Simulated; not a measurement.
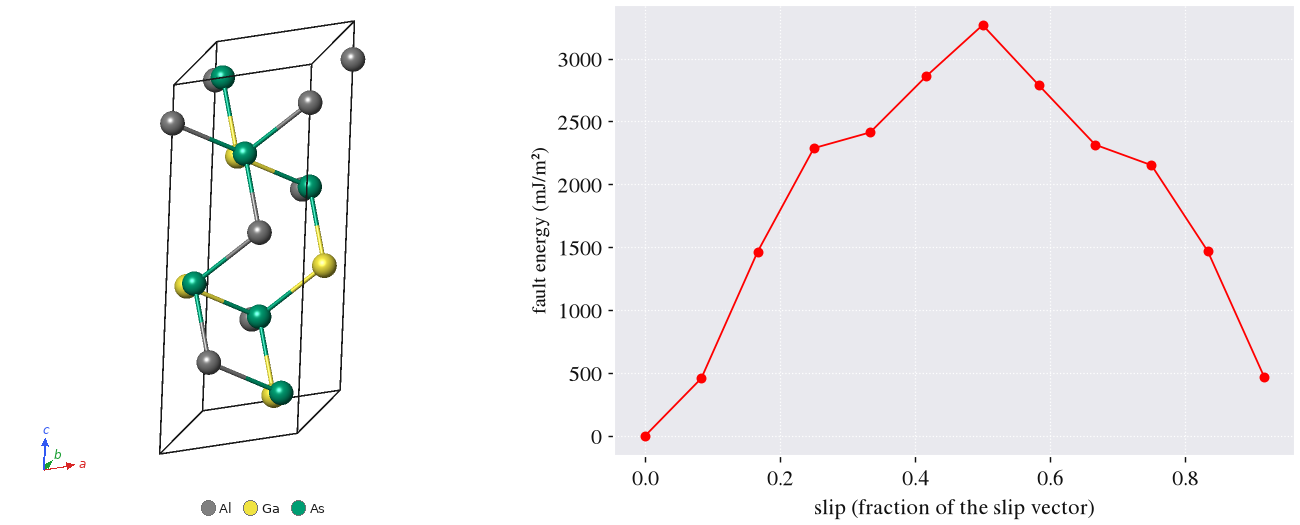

The plot gives the computed fault energy against slip for AlGaAs₂, space group R3m (No. 160). The cell is drawn beside the plot.

Cell as given: a = 4.011 Å, b = 6.943 Å, c = 10.613 Å, α = 77.39°, β = 79.11°, γ = 73.21°; 12 atoms.

How it was computed, with an electronic-structure code: rigid slide of a crystal across a plane by tilting cell vector c, one fault a cell, unrelaxed, by plane-wave density functional theory with PAW datasets, free energies less that of the undisturbed cell; scalar-relativistic. Level: LDA, no spin polarisation.

wave cutoff 420 eV; k mesh 7×4×3; occupations Gaussian; smearing width 0.05 eV; k shift (0, 0, 0) (mesh steps); start as given; height of the cut 0 (fraction of cell vector c); slip vector (0, 1) (multiples of cell vectors a and b).

The numbers behind the figure:

```csv
slip (fraction of the slip vector),fault energy (mJ/m²)
0.0000,0.0
0.0833,457.6
0.1667,1464.4
0.2500,2287.9
0.3333,2413.1
0.4167,2861.1
0.5000,3266.7
0.5833,2787.7
0.6667,2315.1
0.7500,2152.3
0.8333,1469.1
0.9167,471.8
```

Limits of the calculation: gap closes along the scan on a mesh chosen for the insulator; odd k mesh can miss points on the zone edge; reference crystal is not relaxed.

Cost: 12 of the runs behind this (LDA single point; inputs of 12 atoms) took 35 s to 1.9 min of wall time each (median 82 s), on 2 threads of AMD EPYC 7R43 (Zen 3) or Intel Xeon 6975P-C (Granite Rapids). Launch command: `dft run input.yaml --threads 2 --pin off --max-ram 5120MiB --backend cpu --events-out ev --progress --plain --runs-dir out`. The hosts were shared, and the program was a development build.
